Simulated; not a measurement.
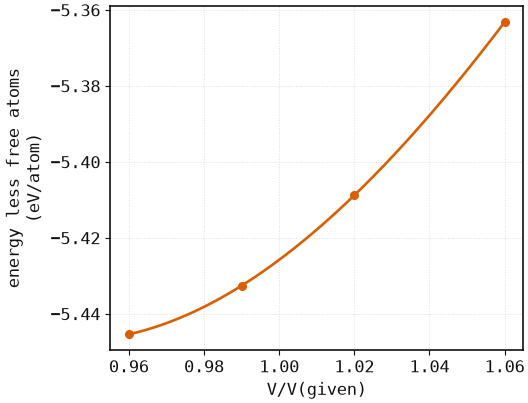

The plot gives the computed energy less free atoms against V/V(given) for LaPd₃, space group Pm-3m (No. 221).

Starting cell:
```xyz
4
Lattice="4.2280 0.0000 0.0000 0.0000 4.2280 0.0000 0.0000 0.0000 4.2280" Properties=species:S:1:pos:R:3 pbc="T T T"
La    0.0000    0.0000    0.0000
Pd    0.0000    2.1140    2.1140
Pd    2.1140    0.0000    2.1140
Pd    2.1140    2.1140    0.0000
```

Computed with an electronic-structure code: periodic Kohn-Sham DFT of a crystal at fixed atoms, scaled to the stated factor times the given cell; pressure positive in compression, energy less spherical unpolarised free atoms. Level: PBEsol.

| setting | value |
| --- | --- |
| method | all-electron LAPW |
| relativity | scalar |
| k mesh | 9×9×9 |
| occupations | Fermi–Dirac |
| smearing width | 0.03 eV |
| basis error target | 1 (meV/atom) |
| nucleus | Gaussian |

V(given) is 18.89 Å³/atom.

From this curve and the settings, what does the calculation give for the pressure at the same points?

The pressure falls from −1.843 GPa at V/V(given) 0.96 to −11.103 GPa at 1.06.

```tsv
V/V(given)	pressure (GPa)
0.96	-1.843
0.99	-5.273
1.02	-8.091
1.06	-11.103
```

Limits of the calculation: no spin-orbit coupling on heavy atoms; the volumes run don't bracket the minimum of the energy, so any equilibrium value is extrapolated.

Time and hardware: 4 timed runs behind this (inputs of 4 atoms) took 67 to 71 s of wall time each, on one thread of Arm Neoverse V1. Launch command: `dft run input.yaml --threads 1 --pin off --max-ram 4096MiB --backend cpu --events-out ev --progress --plain --runs-dir out`. The hosts were shared, so the times are rough. The program was a development build.
